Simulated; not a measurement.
## Cu: one change and its effect

System: Cu (I4/mmm, 1 atom in the cell).
Method of run 1: Kohn-Sham DFT of a periodic cell, PBE, built-in PAW, no spin polarisation.

The structure derives from a Materials Project entry. Text and figures count atoms from 1; the logs count them from 0 in places.

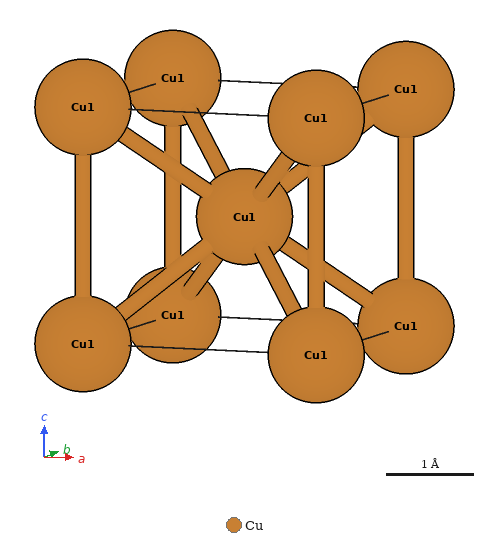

**Figure 1.** The structure as given in the input (ball-and-stick view of the cell 2 times as large as that of the calculation, set on its symmetry axes, seen slightly off an axis; atoms are numbered from 1 in the order of the input). An atom can appear more than once, as a periodic image.

### The input, run 1
```yaml
crystal:
  lattice:
    - [-1.44279332, 1.44279332, 1.37608145]
    - [1.44279332, -1.44279332, 1.37608145]
    - [1.44279332, 1.44279332, -1.37608145]
  atoms:
    - { symbol: Cu, position: [0.0, 0.0, 0.0] }
hamiltonian:
  xc: pbe
  pseudopotentials: { kind: paw }
kpoints:
  mp_grid: { grid: [13, 13, 13] }
scf:
  occupations: { method: fermi_dirac, width: 0.05 }
output:
  forces: true
  stress: true
  eigenvalues: true
relax:
  f_tol: 0.01
  max_steps: 40
  cell: { stress_tol: 0.05 }
```

Command:
```bash
dft run input.yaml --threads 2 --pin off --max-ram 5632MiB --backend cpu --events-out ev --progress --plain --runs-dir out
```

Hardware: 2 threads of Arm Neoverse V2, 24 GiB of memory available, shared host.

### Output, shortened to warnings, some set-up lines, iterations and results (run 1)
```
Basis set: ecut = 420 eV, 225 PW (Γ), exchange–correlation on 36×36×36 points (8 copies of the dense FFT grid, shifted against one another)
Symmetry: 16 space group operations
k-points: 196 of 2197
Initial density: superposition of atomic densities (neutral atoms: chi_scale 0, normalization atom), corrected by the library's trained network
[...]
SCF iter   1: F=—  HF=-6625.131498 eV  |F-HF|=—  |Δ(HF+E_count)|=         —  Δρ=1.29e-3  dr2=7.71e-5  ethr=1.77e-3  ⟨swp⟩=5.5  Hψ=13881  notcnv=0
SCF iter   2: F=—  HF=-6625.131620 eV  |F-HF|=—  |Δ(HF+E_count)|=   1.22e-4  Δρ=5.05e-4  dr2=5.61e-6  ethr=4.06e-7  ⟨swp⟩=2.4  Hψ=6342  notcnv=0
SCF iter   3: F=—  HF=-6625.131635 eV  |F-HF|=—  |Δ(HF+E_count)|=   1.45e-5  Δρ=1.26e-4  dr2=4.54e-7  ethr=2.95e-8  ⟨swp⟩=2.1  Hψ=3655  notcnv=0
SCF iter   4: F=-6625.131635 eV  HF=-6625.131635 eV  |F-HF|=2.70e-8  |Δ(HF+E_count)|=   9.35e-7  Δρ=1.99e-5  dr2=2.13e-8  ethr=2.39e-9  ⟨swp⟩=2.0  Hψ=3754  notcnv=0
SCF iter   5: F=-6625.131635 eV  HF=-6625.131635 eV  |F-HF|=4.87e-10  |Δ(HF+E_count)|=   3.30e-9  Δρ=2.95e-6  dr2=2.16e-10  ethr=1.12e-10  ⟨swp⟩=2.2  Hψ=3912  notcnv=0
[... 54 lines ...]
SCF iter   4: F=—  HF=-6625.143851 eV  |F-HF|=—  |Δ(HF+E_count)|=   4.09e-7  Δρ=4.94e-6  dr2=2.21e-10  ethr=3.67e-10  ⟨swp⟩=2.0  Hψ=3788  notcnv=0
SCF iter   5: F=-6625.143851 eV  HF=-6625.143851 eV  |F-HF|=2.00e-11  |Δ(HF+E_count)|=   6.88e-9  Δρ=4.25e-7  dr2=8.52e-12  ethr=1.16e-12  ⟨swp⟩=2.0  Hψ=4334  notcnv=0
SCF iter   6: F=-6625.143851 eV  HF=-6625.143851 eV  |F-HF|=0.00e0  |Δ(HF+E_count)|=  2.36e-11  Δρ=5.67e-8  dr2=1.11e-13  ethr=1.00e-12  ⟨swp⟩=3.6  Hψ=10344  notcnv=0
SCF 8 converged in 6 iterations: F = -6625.143851 eV  dr2 = 1.11e-13
relax step   8: F+E_penalty+E_count = -6625.14385146 eV  Δ(F+E_penalty+E_count) = -3.906e-4 eV  max|allowed force component| = 0.000e0 eV/Å  Δτ_max = 0.0000 Å  P = -0.047 GPa …
basis re-selected at this cell: Δ(F+E_penalty+E_count) = -3.906e-4 eV, ΔP = -0.045 GPa vs the last step (what re-selecting the basis moved, of the pressure what is left beyond the Pulay correction that the steps carried, after the strain that the cell walked since its last selection, with what the …
SCF converged after 6 iterations
Free energy (F): -6625.143851 eV
Harris-Foulkes:  -6625.143851 eV  (|F-HF|=0.00e0)
Internal energy: -6625.141083 eV  (E = F + TS)
E sigma→0 (E₀):  -6625.142467 eV
Entropy (-TS):   -0.002768 eV (-2.768 meV/atom)
Fermi energy:    16.328404 eV
--- Per-component energies (eV) ---
  E_band       = -365.492891
  E_kinetic    = 299.777979
  E_local      = -4083.804939  (includes V_loc(G=0)·N_el)
  E_nonlocal   = 390.247789
  E_hartree    = 1798.109463
  E_xc         = -89.412322
  E_vxc        = -115.375016  (∫ρ·V_xc dr)
  E_paw        = -1663.266196  (= ΣΔE_a)
  E_vpaw       = -452.557897  (= ΣTr[D̂ρ^β])
  E_aug_tail   = 0.000291  (compensation charges beyond the density's cutoff)
  E_ewald      = -3276.793149
  E_smearing   = -0.002768  (= −TS)
  E_closure    = -0.000000  (closes the sum)
  Σ components = -6625.143851   (vs F -6625.143851, Δ=0.00e0)
--- Forces (eV/Å), atoms counted from 1 ---
  atom   1  Cu     0.00000000    -0.00000000     0.00000000
  max |Σ_I F_I| component: 1.23e-32 eV/Å
--- Stress (GPa, compression-positive) ---
       -0.045497       0.000000       0.000000
        0.000000      -0.045497       0.000000
        0.000000       0.000000      -0.049415
  P = ⅓ Tr σ = -0.0468 GPa (-0.468 kbar)
--- Relaxed structure (7 steps of the walk, 7 accepted, 1 SCFs on fresh bases) ---
  F+E_penalty+E_count = -6625.14385146 eV   max|allowed force component| = 0.000e0 eV/Å   (the final SCF, on the basis selected at the relaxed cell)
  cell:  # Å, volume = 12.0230 Å³
    - [-1.4735740177019836, 1.4735740177019836, 1.3842355154879011]
    - [1.4735740177019836, -1.4735740177019836, 1.3842355154879011]
    - [1.4735740177019836, 1.4735740177019836, -1.3842355154879011]
  atoms:
    - { symbol: Cu, position: [0.0, 0.0, 0.0] }
```

The input of run 2 differs as follows (lines with − go, lines with + come):
```diff
+  mixing: { algorithm: broyden, beta: 1.0, ndim: 1, preconditioner: none }
+  max_iter: 100
```

Predict how the results change.

Both reach the same energy, so the change doesn't alter the result. The SCF takes 57 iterations over all geometry steps against 48.

### Output, shortened to warnings, some set-up lines, iterations and results (run 2)
```
Basis set: ecut = 420 eV, 225 PW (Γ), exchange–correlation on 36×36×36 points (8 copies of the dense FFT grid, shifted against one another)
Symmetry: 16 space group operations
k-points: 196 of 2197
Initial density: superposition of atomic densities (neutral atoms: chi_scale 0, normalization atom), corrected by the library's trained network
[...]
SCF iter   1: F=—  HF=-6625.131497 eV  |F-HF|=—  |Δ(HF+E_count)|=         —  Δρ=1.29e-3  dr2=7.71e-5  ethr=1.77e-3  ⟨swp⟩=5.5  Hψ=13881  notcnv=0
SCF iter   2: F=—  HF=-6625.131731 eV  |F-HF|=—  |Δ(HF+E_count)|=   2.34e-4  Δρ=2.59e-3  dr2=4.17e-4  ethr=4.06e-7  ⟨swp⟩=2.1  Hψ=6249  notcnv=0  κ⁻¹=1.0e0(r=1)
SCF iter   3: F=—  HF=-6625.131649 eV  |F-HF|=—  |Δ(HF+E_count)|=   8.27e-5  Δρ=7.56e-4  dr2=3.49e-5  ethr=4.06e-7  ⟨swp⟩=2.0  Hψ=4556  notcnv=0  κ⁻¹=1.0e0(r=1)
SCF iter   4: F=—  HF=-6625.131640 eV  |F-HF|=—  |Δ(HF+E_count)|=   8.38e-6  Δρ=5.17e-4  dr2=1.63e-5  ethr=1.84e-7  ⟨swp⟩=2.3  Hψ=4254  notcnv=0  κ⁻¹=1.0e0(r=1)
SCF iter   5: F=—  HF=-6625.131636 eV  |F-HF|=—  |Δ(HF+E_count)|=   4.27e-6  Δρ=1.49e-4  dr2=1.36e-6  ethr=8.56e-8  ⟨swp⟩=2.2  Hψ=3713  notcnv=0  κ⁻¹=1.0e0(r=1)
[... 67 lines ...]
SCF iter   3: F=—  HF=-6625.143848 eV  |F-HF|=—  |Δ(HF+E_count)|=   2.75e-8  Δρ=6.35e-6  dr2=2.59e-9  ethr=2.56e-11  ⟨swp⟩=2.0  Hψ=4617  notcnv=0  κ⁻¹=1.0e0(r=1)
SCF iter   4: F=—  HF=-6625.143848 eV  |F-HF|=—  |Δ(HF+E_count)|=  7.06e-10  Δρ=8.29e-7  dr2=4.39e-11  ethr=1.36e-11  ⟨swp⟩=2.1  Hψ=3742  notcnv=0  κ⁻¹=1.0e0(r=1)
SCF iter   5: F=-6625.143848 eV  HF=-6625.143848 eV  |F-HF|=1.82e-12  |Δ(HF+E_count)|=  1.09e-11  Δρ=1.04e-7  dr2=6.53e-13  ethr=1.00e-12  ⟨swp⟩=5.0  Hψ=10222  notcnv=0
SCF 10 converged in 5 iterations: F = -6625.143848 eV  dr2 = 6.53e-13
relax step  10: F+E_penalty+E_count = -6625.14384830 eV  Δ(F+E_penalty+E_count) = +6.707e-6 eV  max|allowed force component| = 0.000e0 eV/Å  Δτ_max = 0.0000 Å  P = +0.002 GPa …
basis re-selected at this cell: Δ(F+E_penalty+E_count) = +6.707e-6 eV, ΔP = +0.001 GPa vs the last step (what re-selecting the basis moved, of the pressure what is left beyond the Pulay correction that the steps carried, after the strain that the cell walked since its last selection, with what the …
SCF converged after 5 iterations
Stability not checked: this state was not tested for a lower state beside it, because the mixer in use, unlike msr1, does not test its closes by its own steps (another_mixer; see scf.mixing.algorithm and scf.lower_state_search)
Free energy (F): -6625.143848 eV
Harris-Foulkes:  -6625.143848 eV  (|F-HF|=1.82e-12)
Internal energy: -6625.141080 eV  (E = F + TS)
E sigma→0 (E₀):  -6625.142464 eV
Entropy (-TS):   -0.002768 eV (-2.768 meV/atom)
Fermi energy:    16.335656 eV
--- Per-component energies (eV) ---
  E_band       = -365.371238
  E_kinetic    = 299.782325
  E_local      = -4083.168426  (includes V_loc(G=0)·N_el)
  E_nonlocal   = 390.242532
  E_hartree    = 1797.849349
  E_xc         = -89.415453
  E_vxc        = -115.379292  (∫ρ·V_xc dr)
  E_paw        = -1663.260703  (= ΣΔE_a)
  E_vpaw       = -452.547436  (= ΣTr[D̂ρ^β])
  E_aug_tail   = 0.000290  (compensation charges beyond the density's cutoff)
  E_ewald      = -3277.170996
  E_smearing   = -0.002768  (= −TS)
  E_closure    = 0.000000  (closes the sum)
  Σ components = -6625.143848   (vs F -6625.143848, Δ=0.00e0)
--- Forces (eV/Å), atoms counted from 1 ---
  atom   1  Cu     0.00000000     0.00000000    -0.00000000
  max |Σ_I F_I| component: 6.78e-32 eV/Å
--- Stress (GPa, compression-positive) ---
        0.001942      -0.000000       0.000000
       -0.000000       0.001942       0.000000
        0.000000       0.000000       0.002587
  P = ⅓ Tr σ = 0.0022 GPa (0.022 kbar)
--- Relaxed structure (8 steps of the walk, 8 accepted, 2 SCFs on fresh bases) ---
  F+E_penalty+E_count = -6625.14384830 eV   max|allowed force component| = 0.000e0 eV/Å   (the final SCF, on the basis selected at the relaxed cell)
  cell:  # Å, volume = 12.0189 Å³
    - [-1.4734317272211908, 1.4734317272211908, 1.3840232217827348]
    - [1.4734317272211908, -1.4734317272211908, 1.3840232217827348]
    - [1.4734317272211908, 1.4734317272211908, -1.3840232217827348]
  atoms:
    - { symbol: Cu, position: [0.0, 0.0, 0.0] }
```

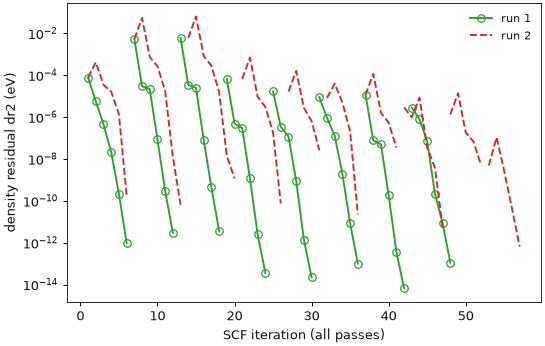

**Figure 2.** Convergence of the two runs: density residual dr2 against the SCF iteration. A break in a curve parts two SCF passes. Run 1 takes 48 iterations in all, and run 2 takes 57.

### The two runs side by side

| quantity | run 1 | run 2 |
| --- | --- | --- |
| outcome | converged | converged |
| free energy per atom (eV) | −6625.1439 | −6625.1438 |
| energy per atom, smearing taken to zero (eV) | −6625.1425 | −6625.1425 |
| gap on the mesh (eV) | 0.00 | 0.00 |
| pressure (GPa) | −0.05 | 0.00 |
| largest force (eV/Å) | 0.000 | 0.000 |
| SCF iterations | 48 | 57 |
| irreducible k-points | 196 | 196 |
| wall time (shared host) | 8.2 s | 11 s |

For run 2: This input holds a deliberate fault: mixing far too strong (`scf.mixing`). It hardly changed the energy here: the run converged to that of the sound run within 1 meV per atom.
